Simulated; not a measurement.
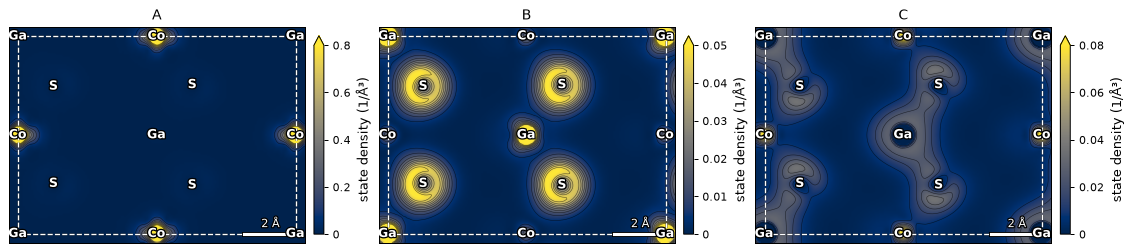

Ga$_{2}$CoS$_{4}$: densities of the states in three energy windows, on the (110) plane of the conventional cell.

Space group I-4; spin-polarised. Net moment 3.0 μB in the 7-atom cell of the calculation; other magnetic orders weren't tried. The cell comes from a database of computed structures, not from a measurement.

Computed with DFT PBE, scalar-relativistic, plane waves, PAW.

In a PAW calculation such maps are meaningful between the atoms, not at the nuclei.

**The windows, about the valence-band maximum, are −14.0 to −11.9 eV, −7.2 to −4.8 eV and −0.6 to 0.0 eV. Which panel shows which?**

Panel A: −0.6 to 0.0 eV, the top of the valence band, mainly Co 3d (55 %) and S 3p (40 %).
Panel B: −14.0 to −11.9 eV, a separate group of bands, mainly S 3s (70 %) and Ga 4p (15 %).
Panel C: −7.2 to −4.8 eV, the lower third of the upper valence band, mainly S 3p (50 %) and Ga 4s (30 %).
The characters are Löwdin shares on a minimal set of atomic orbitals.

Of two timed runs behind this (inputs of 7 atoms), the shorter needed 40 s of wall time and the longer 2.1 min, on 2 threads of Arm Neoverse N1. Launch command: `dft run input.yaml --threads 2 --pin off --max-ram 4096MiB --backend cpu --events-out ev --progress --plain --runs-dir out`. The hosts were shared, and the program was a development build.
